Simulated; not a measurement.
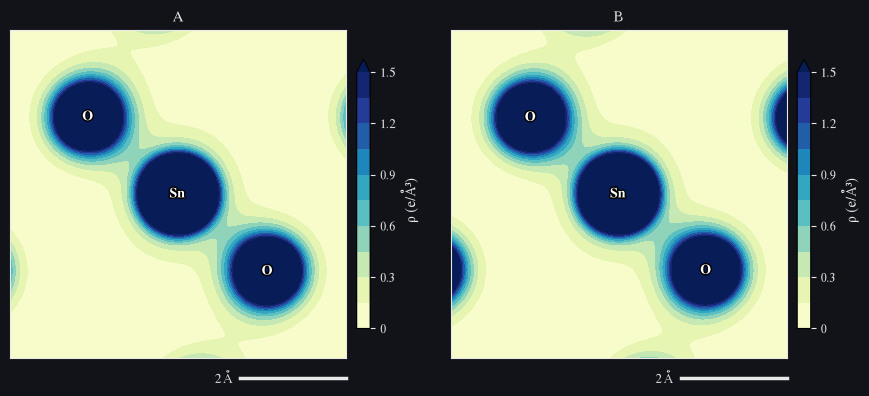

SnO2. The valence charge density (pseudo) of two cells that differ in size and shape, on the (101̄) plane of each (indices in the axes of the calculation cell), at one length scale and on one colour scale; one has 16.4 and the other 17.7 Å³ an atom.

All numbers below come from an electronic-structure code, DFT PBE, scalar-relativistic, plane waves, PAW.

The larger cell:

```yaml
crystal:
  lattice:
    - [3.39520, 0.00000, 0.00000]
    - [-1.69760, 0.98011, 5.31170]
    - [1.69760, -2.94033, 0.00000]
  atoms:
    - { symbol: Sn, position: [0.50000, 0.50000, 0.50000] }
    - { symbol: O, position: [0.23488, 0.70465, 0.23488] }
    - { symbol: O, position: [0.76512, 0.29535, 0.76512] }
```

The smaller cell: a = 3.395 Å, b = 5.294 Å, c = 3.395 Å, α = 108.70°, β = 60.00°, γ = 108.70°.

Q: Which is the denser cell? Describe the effect of the change.

A: Panel B is the smaller cell, by 7 % in volume. From the larger cell to the smaller, Sn–O goes from 2.24 to 2.20 Å, and the density at its midpoint from 0.47 to 0.5 e/Å³; the pressure goes from −15 to −13 GPa; the Kohn–Sham gap goes from 1.3 eV to 1.1 eV.

PAW datasets: the set soft_1.

Run times: of two timed runs behind this (PBE single point; inputs of 3 atoms), the shorter took 28 s of wall time and the longer 35 s, on one thread of Arm Neoverse N1. Launch command: `dft run input.yaml --threads 1 --pin off --max-ram 2048MiB --backend cpu --events-out ev --progress --plain --runs-dir out`. The hosts were shared with other jobs. The program was a development build.
